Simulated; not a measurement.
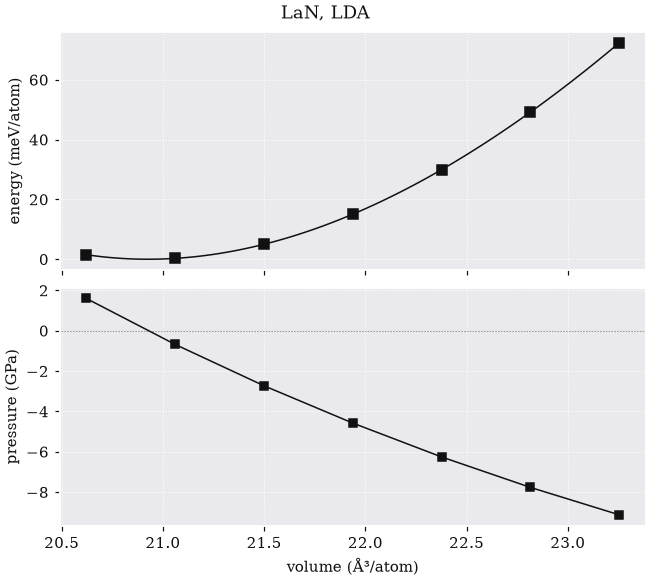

Computed with an electronic-structure code: plane-wave DFT, no spin polarisation; energies at scaled volumes of the given cell, shape and fractions fixed, counted from the fit's minimum, third-order Birch-Murnaghan fit. Level: LDA.

k mesh 8×8×5; occupations Fermi–Dirac; smearing width 0.05 eV; potentials built-in PAW; wave cutoff 420 eV; density cutoff 1680 eV.

Cell as given: a = 4.136 Å, b = 4.136 Å, c = 5.923 Å, α = 90.00°, β = 90.00°, γ = 120.00°; 4 atoms.

**Figure.** Energy and pressure against volume for LaN, space group P6_3mc (No. 186).

A third-order Birch–Murnaghan fit gives V0 = 20.93 Å³/atom, B0 = 107 GPa and B′ = 4.0. The energy is 1.51 meV/atom at volume 20.62 Å³/atom and 72.33 meV/atom at 23.25 Å³/atom; the lowest computed point is at volume 21.06 Å³/atom (0.28 meV/atom). The pressure falls from 1.60 GPa at volume 20.62 Å³/atom to −9.13 GPa at 23.25 Å³/atom, and changes sign near 20.93 Å³/atom.

Note: shape and atomic fractions are frozen while scaling, which makes layered, chain and framework solids too stiff.

Time and hardware: a run of the LDA equation of state behind this (4 atoms in its input) took 29 s (wall time) on 2 threads of Arm Neoverse V1. The host was shared, and the program was a development build.
